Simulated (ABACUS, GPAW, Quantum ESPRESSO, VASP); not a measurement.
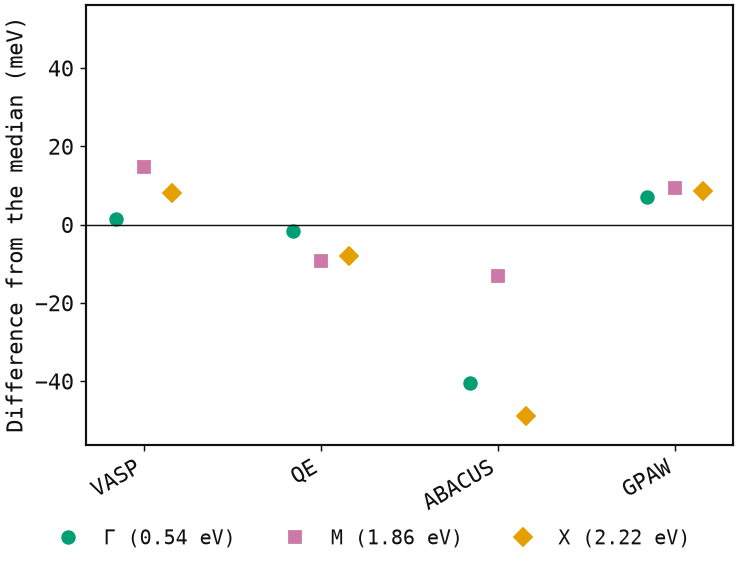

Lowest conduction level at each named k point, counted from the valence-band top at Γ, for Cu2O, space group P1, 6 atoms in the cell, atoms moved at random, drawn with an rms of 0.05 Å; a = 4.26 Å, b = 4.26 Å, c = 4.26 Å, α = 90.00°, β = 90.00°, γ = 90.00°. Four programs ran PBE (no spin polarisation, no spin-orbit coupling) on the same cell and 6×6×6 k mesh. The plot shows each result less the median of the plane-wave runs, which the legend gives. In reduced coordinates of the cell that was run, M is (0.5, 0.5, 0) and X is (0, 0.5, 0). The cell is at 5 GPa in GPAW.

How well do the programs agree?

Answer. The plane-wave programs (GPAW, ABACUS, Quantum ESPRESSO and VASP) agree within 58 meV at these points; their potentials differ as well, also in the shells treated as valence.

```
         program         kind  valence electrons  Γ (eV)  M (eV)  X (eV)
            VASP  plane waves                 56   0.537   1.875   2.229
Quantum ESPRESSO  plane waves                 56   0.534   1.851   2.213
          ABACUS  plane waves                 88   0.495   1.847   2.172
            GPAW  plane waves                 56   0.543   1.870   2.230
```

Settings. VASP PAW PBE potentials, release 64 (Cu, O), 520 eV cutoff, Fermi-Dirac smearing of 0.05 eV (VASP 6.6.1). SSSP 1.3 efficiency PBE, 748 eV cutoff, Fermi-Dirac smearing of 0.05 eV (Quantum ESPRESSO 7.5). PseudoDojo NC SR 0.4.1 PBE standard, 1252 eV cutoff, Fermi-Dirac smearing of 0.05 eV (ABACUS 3.10.1). GPAW PAW data sets (gpaw-data 1.2.1), 800 eV cutoff, Fermi-Dirac smearing of 0.05 eV (GPAW).

LDA, GGA and most meta-GGA functionals understate gaps.

Wall time with 6 atoms in the input: PBE single point in Quantum ESPRESSO, 6 min on one thread. The hosts were shared, so the times are rough.
